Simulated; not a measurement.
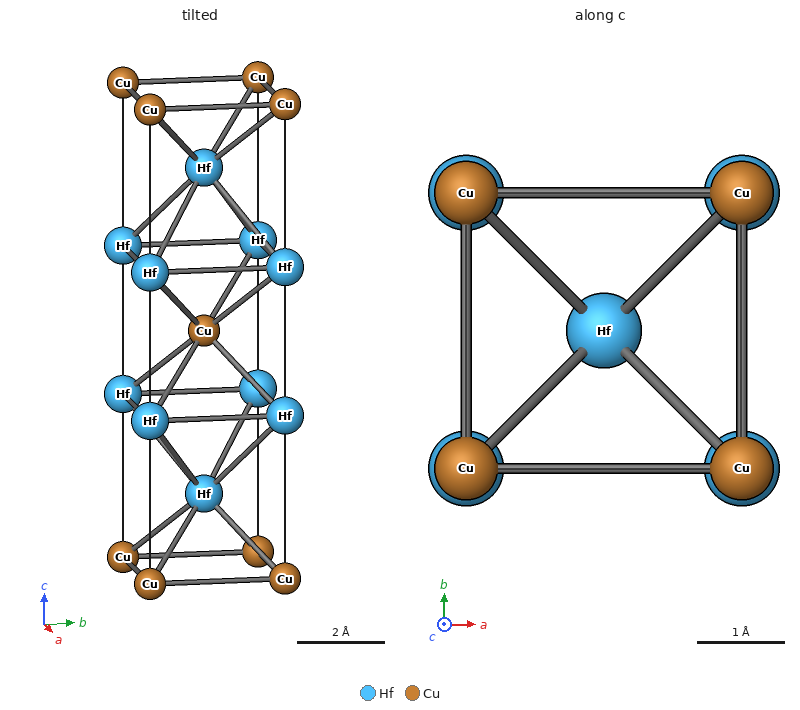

Structure drawing (ball-and-stick), viewed slightly off an axis and along the c axis. The wireframe shows the conventional unit cell.

Hf2Cu, space group I4/mmm (No. 139), a = 3.181 Å, b = 3.181 Å, c = 11.187 Å, α = 90.00°, β = 90.00°, γ = 90.00°. It goes back to a structure as deposited in the Crystallography Open Database. Earlier steps of the study may have refined or changed the cell and positions. The program was used for an electronic-structure calculation on it.

This one geometry was computed with an electronic-structure code (DFT, plane waves, PAW) at three levels of theory: PBEsol, PBE and r2SCAN.

**Which level gives the highest pressure at this volume, and what does that say about its equilibrium volume?**

Highest: PBE (0.0 GPa), which points to the largest equilibrium volume. Lowest, with the smallest volume: PBEsol (-5.2 GPa). Levels within 0.5 GPa of each other can't be told apart.

**How does the band gap change with the level of theory?**

All levels give a metal.

**Collect the results in a table.**

| level | cutoff (eV) | k-mesh of the run's cell | gap (eV) | pressure (GPa) |
| --- | --- | --- | --- | --- |
| PBEsol | 420 | 18×18×18 | metal | -5.2 |
| PBE | 420 | 18×18×18 | metal | 0.0 |
| r2SCAN | 500 | 18×18×18 | metal | -2.2 |

Gaps are taken on the k-mesh, the band path or extra points of each run.

Wall times with 3 atoms in the input: PBE single point, 2.7 min; PBEsol single point, 2.8 min; r2SCAN single point, 4.3 min. They ran on one thread of Intel Xeon Platinum 8488C (Sapphire Rapids). The times give a sense of scale, and aren't a controlled comparison. The hosts were shared with other jobs. The program was a development build.
